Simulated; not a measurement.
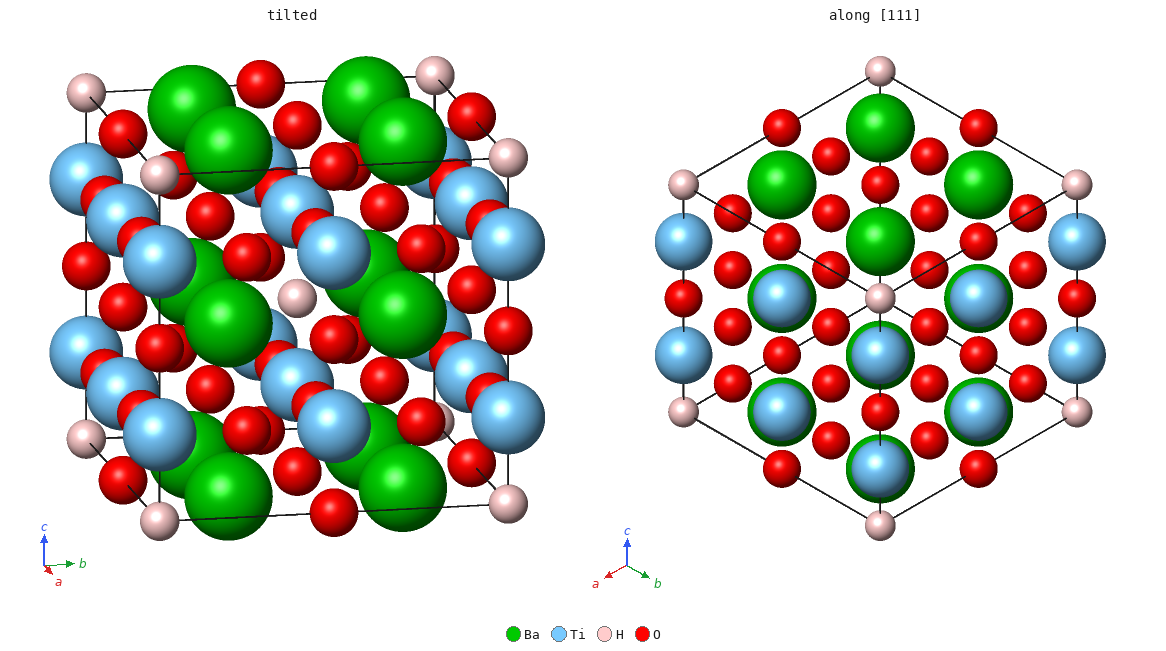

Spheres-only representation of a periodic structure, projected slightly off an axis and along [111]. The lines enclose the conventional unit cell; boundary atoms appear with their images.

The structure is one of Ba4Ti4HO11. It takes space group I4/mmm (No. 139) on a body-centred tetragonal lattice. Cell content 8 Ba, 8 Ti, 2 H, 22 O; Z = 2. Ba bonds to eleven O and one H in a cuboctahedral arrangement. About every H there are four Ba and two Ti in a distorted octahedral arrangement. The coordination shell of O holds four Ba and two Ti in a distorted octahedral arrangement. Ti takes two kinds of site: 4e with five O and one H in an octahedral arrangement; 4d with six O in an octahedral arrangement.

The model was built from a structure as deposited in the Crystallography Open Database, repeated into a supercell with a point defect put in. Earlier steps of the study may have refined or changed the cell and positions. It went into a calculation with the program.

At this level of theory the cell isn't at rest (force components up to 2.5 eV/Å), so its distances can differ from those at equilibrium, the more so the softer the solid.

Run time: the run behind this (20 atoms in its input) took 48 s on one thread of Arm Neoverse V2, with a peak memory of 0.81 GiB. Command: `dft run input.yaml --threads 1 --pin off --max-ram 3072MiB --backend cpu --events-out ev --progress --plain --runs-dir out`. The host was shared, so the time is rough. The program was a development build.
